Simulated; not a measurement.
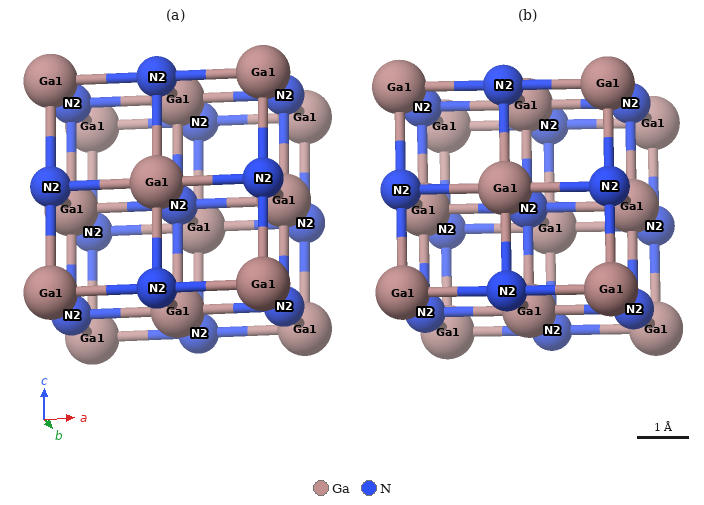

Left: a symmetric starting cell of GaN. Right: the same structure after one change, at the same scale. Style: ball-and-stick. Shown: the conventional cell (4 times the calculation's cell), from a free direction. Lengths and directions refer to the drawn axes.

Method: DFT PBEsol, scalar-relativistic, plane waves, PAW. Settings: plane-wave cutoff 420 eV; k-point mesh 14 × 14 × 14; occupations gaussian; smearing width 0.05 eV; no spin polarisation.

What distinguishes the right structure from the left one?

The cell is strained by −6.3 % along [1 −1 1] and −0.3 % across it (volume −6.9 %), the atoms keeping their fractional coordinates. No relaxation follows. The starting cell wasn't computed here and needn't be at equilibrium, so the pressure needn't be due to the change alone.

How do the computed properties respond?

Among the bonded contacts that change: Ga–N 2.135 → 2.087 Å. The space group (tolerance 0.01 Å) goes from Fm-3m (No. 225) to R-3m (No. 166). The pressure is 9.0 GPa (not all of it need come from the change, since the unchanged cell can be under pressure at this level too). The principal stresses (compression positive) are 26.4 GPa along [1 −1 1] and 0.2 GPa across it. All forces vanish by symmetry.

The PBEsol single point behind this (2 atoms in its input) took 4.7 s of wall time on one thread (processor not recorded). The program was a development build.
